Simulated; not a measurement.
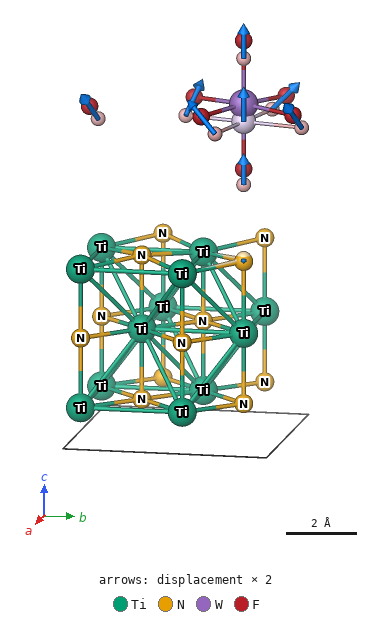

This is a constrained relaxation of a slab of composition Ti₁₂WN₁₂F₆ (cut from the Fm-3m phase). The starting structure is drawn faded, the final one solid; blue arrows show the displacements, 2 times their true length.

A ball-and-stick model of the cell of the calculation, outlined in the plane, without the vacuum (origin shifted), seen slightly off an axis.

Case: 1 WF6 a cell, upright, over a top N site. The slab is the (1 0 0) face of TiN with WF6 on it. 8 atoms are held fixed.

Computed with DFT PBE+D3(BJ), scalar-relativistic, plane waves, PAW. Set-up: plane-wave cutoff 420 eV; k-point mesh 3 × 3 × 1; occupations gaussian; smearing width 0.1 eV; no spin polarisation; dipole correction; atoms relaxed in a fixed cell; force threshold 0.04 eV/Å; at most 100 steps.

Question: What happened in the run?

Answer: The energy falls by 0.596 eV per cell of the calculation in 5 accepted moves (6 points after the start). Largest force component left free by the constraints: 2.2 eV/Å at the start, 0.015 eV/Å at the end. The line search rejected the trial step at point 4 of the run, counted from 0. The largest moves, 0.65 Å, are those of F atoms. By element the largest moves are F 0.65 Å, W 0.52 Å, N 0.07 Å, Ti 0.01 Å. The cell doesn't change. Among the contacts that change: N–Ti 2.173 → 2.106 Å, F–W 1.850 → 1.903 Å, F–W 1.850 → 1.866 Å, N–Ti 2.173 → 2.159 Å. Among the angles between lasting bonds that change: Ti–N–Ti 169.6° → 174.3°, F–W–F 180.0° → 176.0°, Ti–N–Ti 84.8° → 87.1°. Cost: 65 s on 8 threads of AMD EPYC 7R43 64-Core Processor (Zen 3) (shared host), peak memory 2.2 GiB.

Limits of the set-up: the periodic images lie only 5.9 Å apart, so the values are limited by the cell's size.
